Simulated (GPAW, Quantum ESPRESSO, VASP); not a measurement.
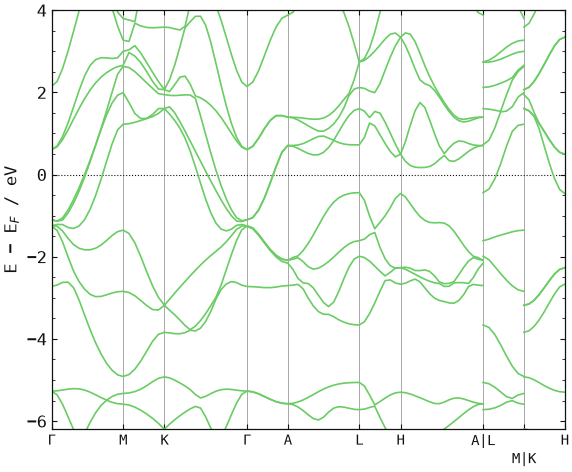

Band structure. Energies are counted from the Fermi level.

Question: Which of these calculations gave it?
A. rutile TiO2, space group P4_2/mnm, 6 atoms in the cell (a = 4.600 Å, c = 2.959 Å (tetragonal axes)); revPBE
B. CdI2-type Mo2C, space group P-3m1 (No. 164), 3 atoms in the cell (a = 3.056 Å, c = 4.639 Å (hexagonal axes)); r2SCAN
C. fcc Cu, space group Fm-3m (No. 225), 1 atom in the primitive cell (cubic a = 3.615 Å); LDA

Answer: B. A metal: 3 bands cross the Fermi level along this path. Bands cross the Fermi level on Γ–M, K–Γ, Γ–A, L–M and K–H, and not on M–K, A–L, L–H and H–A. At L the nearest levels lie 0.44 eV below and 0.72 eV above the Fermi level. A hexagonal (primitive) lattice: the path Γ–M–K–Γ–A–L–H–A|L–M|K–H runs through the special points of its Brillouin zone.

GPAW 26.7.0; r2SCAN, GPAW PAW data sets (gpaw-data 1.2.1), no spin polarisation, no spin-orbit coupling, 8×8×5 k mesh, 800 eV cutoff, Fermi-Dirac smearing of 0.05 eV.

The PAW data sets were made with another functional. The k mesh is thin for a metal, so its Fermi level is uncertain by some hundredths of an eV. The cell comes from a database of computed structures, and whether it is the stable form of this composition wasn't checked. Bands are joined in order of energy, so crossings between the computed points show as kinks or gaps.

Wall time: LDA band structure in Quantum ESPRESSO, 88 s on one thread of Intel Xeon Platinum 8259CL (Skylake/Cascade Lake). The hosts were shared with other jobs.
